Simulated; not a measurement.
# VRu: what the electrons do

Space group Pm-3m; the calculation finds a residual pressure of about 5 GPa at this fixed cell; spin-polarised. Net moment 0.6 μB in the 2-atom cell of the calculation; not all magnetic orders were tried.

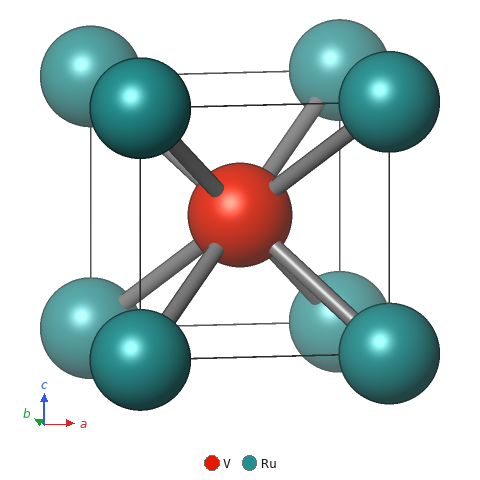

The conventional cell.

The calculation's input:

```
crystal:
  lattice:
    - [2.99, 0.0, 0.0]
    - [0.0, 2.99, 0.0]
    - [0.0, 0.0, 2.99]
  atoms:
    - { symbol: V, position: [0.5, 0.5, 0.5], spin: 2.0 }
    - { symbol: Ru, position: [0.0, 0.0, 0.0] }
magnetization:
  spin_polarized: true
basis:
  ecutwfc: 420
  fft_grid_basis: typed
kpoints:
  mp_grid: { grid: [12, 12, 12] }
hamiltonian:
  xc: pbe
scf:
  occupations: { method: gaussian, width: 0.05 }
output:
  forces: true
  stress: true
  eigenvalues: true
  bader: true
  write_density: true
  volumetric_format: npy
  populations: true
  elf: true
```

Launched as:

```sh
dft run input.yaml --threads 2 --pin off --max-ram 4096MiB --backend cpu --events-out ev --progress --plain --runs-dir out
```

The picture shows the conventional cell (a = 2.99 Å, b = 2.99 Å, c = 2.99 Å, α = 90.00°, β = 90.00°, γ = 90.00°).

These are results of an electronic-structure code, DFT PBE, scalar-relativistic, plane waves, PAW, not measurements.

Core electrons are frozen (PAW), so the maps are meaningful between the atoms, not at the nuclei.

## 1. Bonding charge

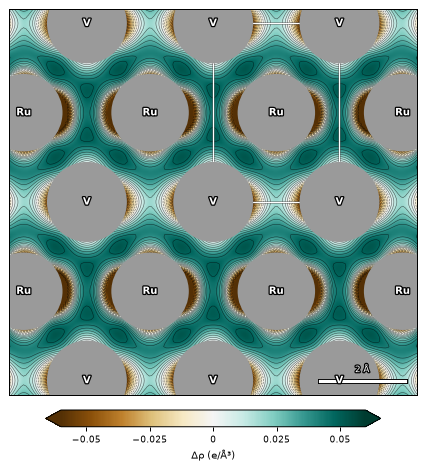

Bonding charge density, ρ(crystal) − Σ ρ(neutral atoms): a map on the (011̄) plane of the conventional cell, with grey discs over the atomic cores. Cores are masked to 0.9 Å (V) and 0.9 Å (Ru).

Q: Read the map: where is density gained and where lost?

A: Ru–V (2.59 Å): Δρ is +0.05 e/Å³ at the midpoint.
V–V (2.99 Å): Δρ is +0.019 e/Å³ at the midpoint.
Ru–Ru (2.99 Å): Δρ is +0.04 e/Å³ at the midpoint.
Over the whole cell, outside the masked cores, the largest gain, 0.05 e/Å³, lies 1.3 Å from a vanadium nucleus and 1.3 Å from a ruthenium one, and the largest loss lies at the edge of the masked core of Ru.
The rearranged charge, half the integral of |Δρ|, is about 0.30 e an atom.
Bader charges: V +1.01 and Ru −1.01 e. Among metals such charges hang on how the charge between the atoms is shared out.

## 2. States by energy

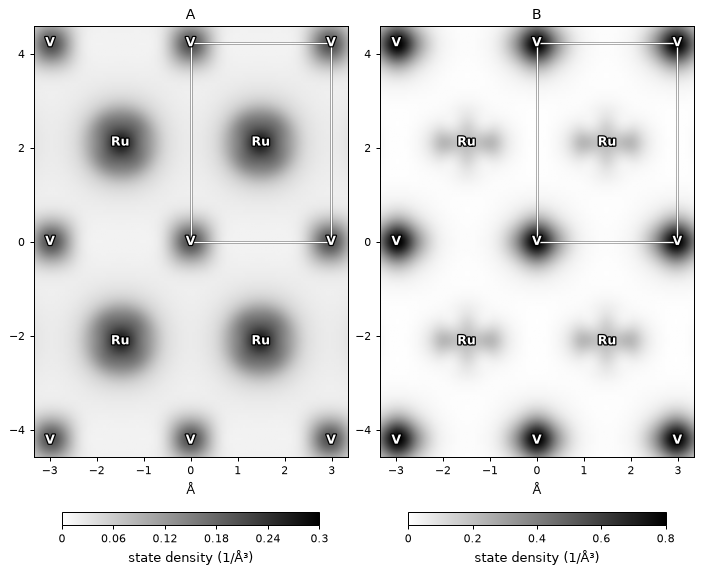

VRu: densities of the states in two energy windows, on the (011) plane of the conventional cell.

Q: The windows, about the Fermi level, are −5.4 to −2.7 eV and 0.0 to +1.2 eV. Which panel shows which?

A: Panel A: −5.4 to −2.7 eV, the middle third of the occupied valence band, mainly Ru 4d (65 %) and V 3d (25 %).
Panel B: 0.0 to +1.2 eV, the empty states just over the Fermi level, mainly V 3d (65 %) and Ru 4d (30 %).
The characters are Löwdin shares on a minimal set of atomic orbitals.

## 3. Change of volume

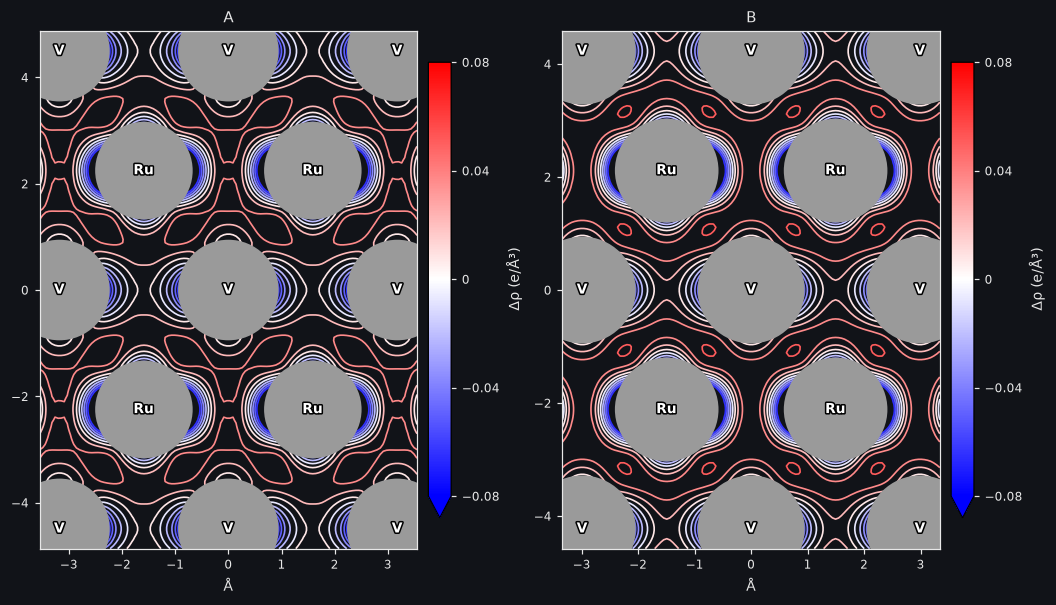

VRu: deformation density on the (110) plane of the conventional cell at two volumes, with the same fractional coordinates and one colour scale. Grey discs cover the cores.

Q: How do the two volumes compare, and how does the bonding charge respond?

A: A is the larger cell: A has 120 % of the volume of B. From B to A, Ru–V goes from 2.59 to 2.75 Å, and Δρ at its midpoint from +0.05 to +0.04 e/Å³. From B to A, Ru–Ru goes from 2.99 to 3.18 Å, and Δρ at its midpoint from +0.044 to +0.035 e/Å³. The pressure is 5 GPa in B and −27 GPa in A. The rearranged charge is 0.30 e an atom in B and 0.29 e in A. The net moment is 0.60 μB a cell in B and 0.85 μB in A.

## 4. Moving an atom

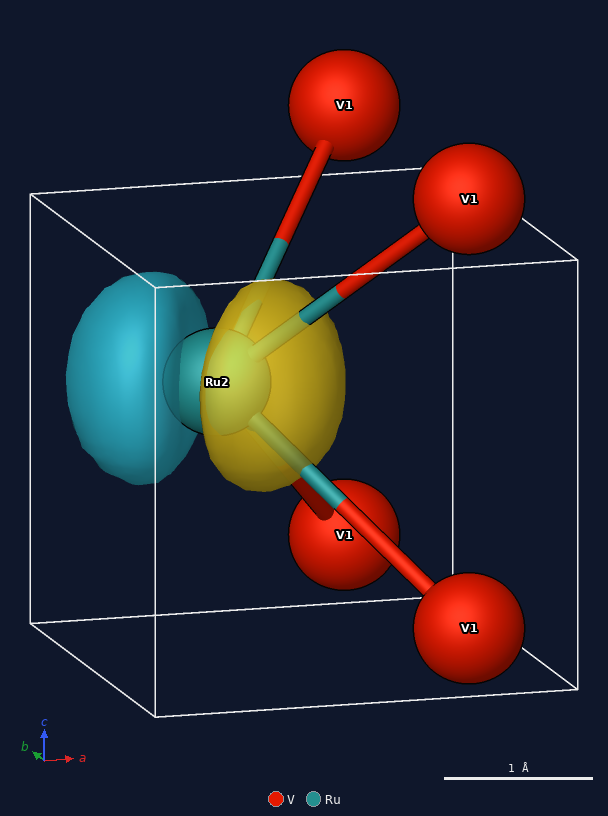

VRu: one atom of the 2-atom cell (and its periodic copies) was moved a little. Density after less density before, yellow at +0.6 and cyan at −0.6 e/Å³, seen slightly off an axis; cell a = 2.99 Å, b = 2.99 Å, c = 2.99 Å, α = 90.00°, β = 90.00°, γ = 90.00°. The lobes lie largely inside the PAW sphere, where the density is a smoothed one.

Q: Find the displaced atom and its direction.

A: Ru2 moved towards the yellow lobe, to the right in the picture. In the run the shift was 0.15 Å along [2 −1 0] in the axes of the cell drawn.

Q: How much does the computed force on the atom change?

A: The force on it changes by 0.38 eV/Å along the move, against it: a stiffness of about 2.5 eV/Å² for this sublattice shift.

## 5. Putting it together

The two pressures give a mean stiffness −ΔP/Δln V of about 174 GPa over this range, with the atoms held at their fractional positions.

Run times: 9.2 s (base cell), 2.7 s (state densities), 9.7 s (scaled cell) and 84 s (moved atom), on 2 threads of Arm Neoverse V2, on a shared host.
